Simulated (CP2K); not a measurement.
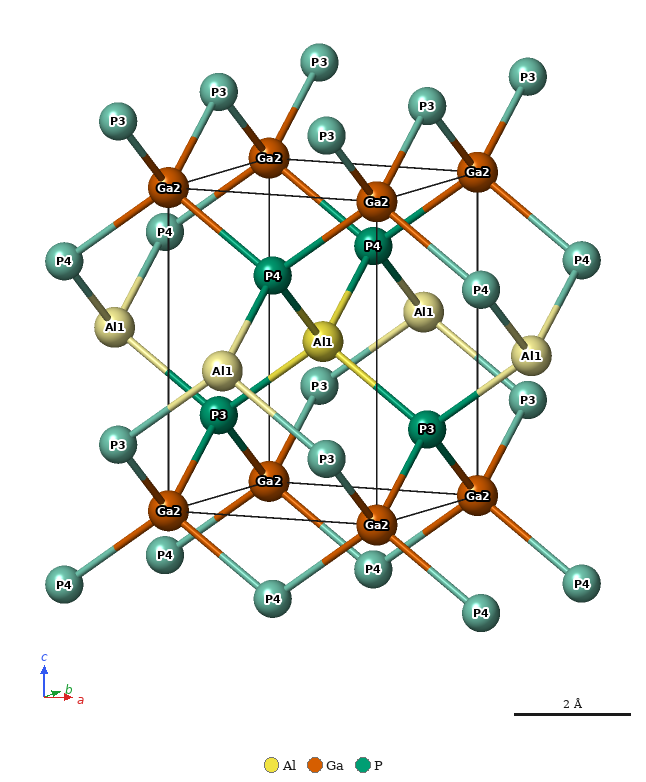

*The structure (ball-and-stick view of the cell of the calculation, seen slightly off an axis; neighbours outside the cell are drawn fainter; atoms are numbered from 1 in the order of the input).*

# Single-point calculation, with input and output: AlGaP₂

The run: single-point calculation of AlGaP₂ (P-4m2, 4 atoms in the cell). Method and program: DFT, PBE, Gaussian and plane waves, basis DZVP-MOLOPT-SR-GTH, GTH potentials (CP2K 2026.2).

The structure derives from a Materials Project entry. The geometry comes from this level: r2SCAN (a point of a series of volumes). It belongs to a series of runs on one base structure; here: volume +12%.

### The input
```
&GLOBAL
 PROJECT run
 RUN_TYPE ENERGY_FORCE
 PRINT_LEVEL LOW
&END GLOBAL
&FORCE_EVAL
 METHOD QS
 STRESS_TENSOR ANALYTICAL
 &DFT
  BASIS_SET_FILE_NAME BASIS_MOLOPT
  POTENTIAL_FILE_NAME GTH_POTENTIALS
  &QS
   EXTRAPOLATION USE_GUESS
  &END QS
  &MGRID
   CUTOFF 500
   REL_CUTOFF 50
  &END MGRID
  &XC
   &XC_FUNCTIONAL PBE
   &END XC_FUNCTIONAL
  &END XC
  &KPOINTS
   SCHEME MONKHORST-PACK 5 5 5
   SYMMETRY F
   FULL_GRID F
  &END KPOINTS
  &SCF
   ADDED_MOS 10
   EPS_SCF 1e-6
   MAX_SCF 80
   &DIAGONALIZATION
   &END DIAGONALIZATION
   &MIXING
    METHOD BROYDEN_MIXING
    ALPHA 0.3
   &END MIXING
   &SMEAR
    METHOD FERMI_DIRAC
    ELECTRONIC_TEMPERATURE [K] 232
   &END SMEAR
   &PRINT
    &ITERATION_INFO
    &END ITERATION_INFO
   &END PRINT
  &END SCF
 &END DFT
 &SUBSYS
  &CELL
   A 4.01679783 0.00000000 0.00000000
   B 0.00000000 4.01679783 0.00000000
   C 0.00000000 -0.00000000 5.66886233
  &END CELL
  &COORD
   SCALED
   Al 0.50000000 0.50000000 0.50000000
   Ga 0.00000000 0.00000000 0.00000000
   P 0.00000000 0.50000000 0.25018688
   P 0.50000000 0.00000000 0.74981312
  &END COORD
  &KIND Al
   BASIS_SET DZVP-MOLOPT-SR-GTH
   POTENTIAL GTH-PBE
  &END KIND
  &KIND Ga
   BASIS_SET DZVP-MOLOPT-SR-GTH
   POTENTIAL GTH-PBE
  &END KIND
  &KIND P
   BASIS_SET DZVP-MOLOPT-SR-GTH
   POTENTIAL GTH-PBE
  &END KIND
 &END SUBSYS
 &PRINT
  &STRESS_TENSOR
  &END STRESS_TENSOR
  &FORCES
  &END FORCES
 &END PRINT
&END FORCE_EVAL
```

Hardware: 2 threads of Intel Xeon (Sapphire Rapids), 64 GiB of memory available, shared host.

Launch command:
```bash
cp2k.psmp -i run.inp
```

### What the program printed
```
CP2K| version string:                                       CP2K version 2026.2
 CP2K|            td4 dftd4_v4_2 s_dftd3 mctc-lib tblite sirius libvori libbqb l
 CP2K|            libvdwxc hdf5 trexio greenx
 CP2K| Input file name                                                   run.inp

 GLOBAL| Force Environment number                                              1
 GLOBAL| Cholesky decomposition library                                ScaLAPACK
 GLOBAL| Direct generalized diagonalization requested                          F
 GLOBAL| Matrix multiplication library                                 ScaLAPACK

 GENERATE|  Preliminary Number of Bonds generated:                             0
 GENERATE|  Achieved consistency in connectivity generation.

 *******************************************************************************
 *******************************************************************************
 **                                                                           **
 **     #####                         ##              ##                      **
 **    ##   ##            ##          ##              ##                      **
 **   ##     ##                       ##            ######                    **
 **   ##     ##  ##   ##  ##   #####  ##  ##   ####   ##    #####    #####    **
 **   ##     ##  ##   ##  ##  ##      ## ##   ##      ##   ##   ##  ##   ##   **
 **   ##  ## ##  ##   ##  ##  ##      ####     ###    ##   ######   ######    **
 **    ##  ###   ##   ##  ##  ##      ## ##      ##   ##   ##       ##        **
 **     #######   #####   ##   #####  ##  ##  ####    ##    #####   ##        **
 **           ##                                                    ##        **
 **                                                                           **
 **                                                ... make the atoms dance   **
 **                                                                           **
 **                      J. Chem. Phys. 152, 194103 (2020)                    **
 **                                                                           **
 *******************************************************************************

 TOTAL NUMBERS AND MAXIMUM NUMBERS

  Total number of            - Atomic kinds:                                   3
                             - Atoms:                                          4
                             - Shell sets:                                     4
                             - Shells:                                        22
                             - Primitive Cartesian functions:                 18
                             - Cartesian basis functions:                     72
                             - Spherical basis functions:                     64

  Maximum angular momentum of- Orbital basis functions:                        3
                             - Local part of the GTH pseudopotential:          0
                             - Non-local part of the GTH pseudopotential:      4

 SCF PARAMETERS         Density guess:                                    ATOMIC
                        --------------------------------------------------------
                        max_scf:                                              80
                        max_scf_history:                                       0
                        max_diis:                                              4
                        --------------------------------------------------------
                        eps_scf:                                        1.00E-06
                        eps_scf_history:                                0.00E+00
                        eps_diis:                                       1.00E-01
                        eps_eigval:                                     1.00E-05
                        --------------------------------------------------------
                        level_shift [a.u.]:                             0.000000
                        added MOs                                        10    0
                        --------------------------------------------------------
                        Mixing method:                            BROYDEN_MIXING
                                                charge density mixing in g-space
                        --------------------------------------------------------
                        Smear method:                                FERMI_DIRAC
                        Electronic temperature [K]:                        232.0
                        Electronic temperature [a.u.]:                  7.35E-04
                        Accuracy threshold:                             1.00E-10
                        --------------------------------------------------------
                        No outer SCF

 Extrapolation method: initial_guess

 Number of electrons:                                                         26
 Number of occupied orbitals:                                                 13
 Number of molecular orbitals:                                                23

 Number of orbital functions:                                                 64
 Number of independent orbital functions:                                     64

 SCF WAVEFUNCTION OPTIMIZATION

  ------------------------------------------------------------------------------
     1 NoMix/Diag. 0.30E+00    0.6     1.31822198       -89.9822650319 -9.00E+01
     2 Broy./Diag. 0.30E+00    0.7     0.08686621       -89.7005453212  2.82E-01
     3 Broy./Diag. 0.30E+00    0.7     0.07507056       -89.8480066751 -1.47E-01
     4 Broy./Diag. 0.30E+00    0.7     0.01758451       -89.9228984939 -7.49E-02
     5 Broy./Diag. 0.30E+00    0.7     0.00207279       -89.9310292355 -8.13E-03
     6 Broy./Diag. 0.30E+00    0.7     0.00090229       -89.9169987360  1.40E-02
     7 Broy./Diag. 0.30E+00    0.7     0.00021716       -89.9112318453  5.77E-03
     8 Broy./Diag. 0.30E+00    0.7     0.00011890       -89.9112664614 -3.46E-05
     9 Broy./Diag. 0.30E+00    0.7     0.00004077       -89.9116987110 -4.32E-04
    10 Broy./Diag. 0.30E+00    0.6     0.00000508       -89.9118738442 -1.75E-04
    11 Broy./Diag. 0.30E+00    0.7     0.00000315       -89.9119329603 -5.91E-05
    12 Broy./Diag. 0.30E+00    0.8     0.00000451       -89.9119414529 -8.49E-06
    13 Broy./Diag. 0.30E+00    0.7     0.00000024       -89.9119410478  4.05E-07

  *** SCF run converged in    13 steps ***

  Electronic density on regular grids:        -25.9999999981        0.0000000019
  Core density on regular grids:               25.9999999968       -0.0000000032
  Total charge density on r-space grids:       -0.0000000013
  Total charge density g-space grids:          -0.0000000013

  Overlap energy of the core charge distribution:               0.00000000005850
  Self energy of the core charge distribution:               -135.73753378833825
  Core Hamiltonian energy:                                     37.29081725220434
  Hartree energy:                                              22.83922151065602
  Exchange-correlation energy:                                -14.30444602242626
  Electronic entropic energy:                                  -0.00000000000000
  Fermi energy:                                                 0.15284534713391

  Total energy:                                               -89.91194104784567
  Total energy (extrapolated to T->0):                        -89.91194104784567

 ENERGY| Total FORCE_EVAL ( QS ) energy [hartree]            -89.911935668002442

 FORCES| Atomic forces [hartree/bohr]
 FORCES|   Atom     x               y               z               |f|
 FORCES|      1  4.90611657E-12  4.10158052E-12 -9.50604700E-09   9.50604915E-09
 FORCES|      2  1.69087595E-08  1.67424372E-08  1.87616397E-08   3.03020539E-08
 FORCES|      3 -9.83543117E-13 -1.56461322E-11  2.77400270E-03   2.77400270E-03
 FORCES|      4 -4.49277927E-11  9.65887467E-13 -2.77399518E-03   2.77399518E-03
 FORCES| Sum     1.68677543E-08  1.67318585E-08  1.67711416E-08
 FORCES| Total atomic force                                       2.90817367E-08

 STRESS| Analytical stress tensor [bar]
 STRESS|                        x                   y                   z
 STRESS|      x       -5.73502184955E+04   2.84894104671E-03   3.55610574319E-03
 STRESS|      y        2.84894104671E-03  -5.73502159890E+04   3.37158569597E-03
 STRESS|      z        3.55610574319E-03   3.37158569597E-03  -5.82208255834E+04
 STRESS| 1/3 Trace                                            -5.76404200226E+04
 STRESS| Determinant                                          -1.91491056043E+14

 STRESS| Eigenvectors and eigenvalues of the analytical stress tensor [bar]
 STRESS|                        1                   2                   3
 STRESS| Eigenvalues  -5.82208255834E+04  -5.73502203547E+04  -5.73502141298E+04
 STRESS|      x          -0.000004084615      0.837456576265      0.546503872680
 STRESS|      y          -0.000003872659     -0.546503872693      0.837456576257
 STRESS|      z           0.999999999984      0.000001304265      0.000005475442
```

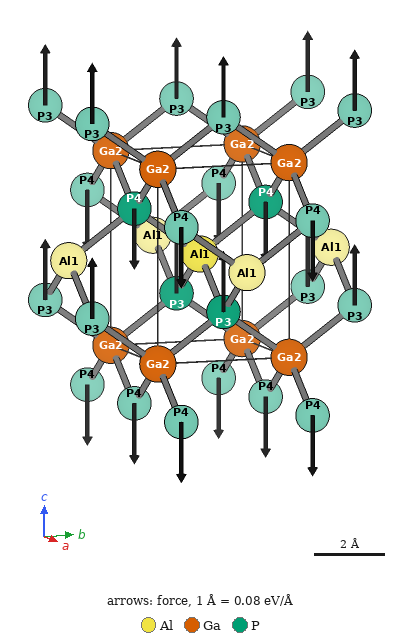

*Forces on the atoms as black arrows (ball-and-stick view of the cell of the calculation, seen slightly off an axis; neighbours outside the cell are drawn fainter; atoms are numbered from 1 in the order of the input).*

The largest act on P3, P4 (0.14 eV/Å). The geometry is not a stationary point of this energy.

### Results in brief

```json
{"quantity": "outcome", "value": "converged"}
{"quantity": "space group (tolerance 0.01 Å)", "value": "P-4m2 (115)"}
{"quantity": "free energy", "value": "−2446.6284 eV"}
{"quantity": "pressure", "value": "−5.76 GPa"}
{"quantity": "largest force (length of the vector)", "value": "0.143 eV/Å"}
{"quantity": "wall time", "value": "12 s (CPU time 21 s)"}
{"quantity": "peak memory", "value": "0.4 GiB"}
```

The cell is under a tension of 5.8 GPa at this level, so it is not at its volume of zero pressure.
